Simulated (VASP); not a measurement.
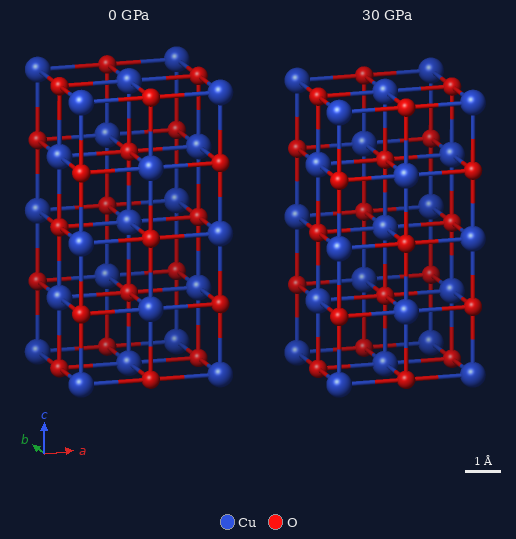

Crystalline CuO (set up in P1), relaxed (cell and atoms) at several target pressures. The picture shows the first and the last member. The picture is a ball-and-stick view of the larger cell on standard axes (4 times the calculation's cell), repeated 1 × 1 × 2 with one cell outlined, seen slightly off an axis.

Computed with VASP 6.6.1: PBEsol, VASP PAW PBE potentials, recommended. (plane-wave cutoff 600 eV; k-point mesh 11 × 11 × 11; occupations fermi-dirac; smearing width 0.05 eV; no spin polarisation)

```tsv
pressure (GPa)	volume (Å³/atom)	a (Å)	b (Å)	c (Å)
0	9.116	4.185	4.177	4.171
2	9.027	4.173	4.163	4.157
5	?	?	?	?
10	8.717	4.116	4.116	4.117
20	8.407	4.067	4.067	4.067
30	8.142	4.024	4.023	4.024
```

Fill in the missing row.

Murnaghan's form V = V₀(1 + B′P/B₀)^(−1/B′), with V₀ = 9.116 Å³ from the row at zero pressure, fits the other rows with B₀ = 202 GPa and B′ = 4.66 (largest miss 0.004 Å³). At 5 GPa it gives 9.116 × (1 + 4.66 × 5/202)^(−1/4.66) = 8.905 Å³ per atom. The calculation gives 8.906 Å³/atom (a = 4.150 Å, b = 4.143 Å, c = 4.143 Å). The estimate is 0.001 Å³/atom too low. From the first member to the last: Cu–O 2.092 → 2.012 Å.

The whole series:

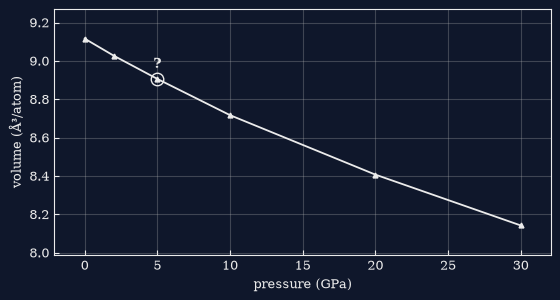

Limits of the set-up: an element that often carries a moment was run without spin polarisation; without a dispersion correction the spacing of layers or molecules that only dispersion holds together is unreliable.

Time and hardware: 6 timed runs behind this (PBEsol cell relaxation; inputs of 2 atoms) took 11 to 20 min of wall time each (median 16 min), on one MPI rank of Intel Xeon 6975P-C (Granite Rapids). Launch command: `mpirun -np 1 vasp_std > vasp.out`. The hosts were shared, so the times are rough.
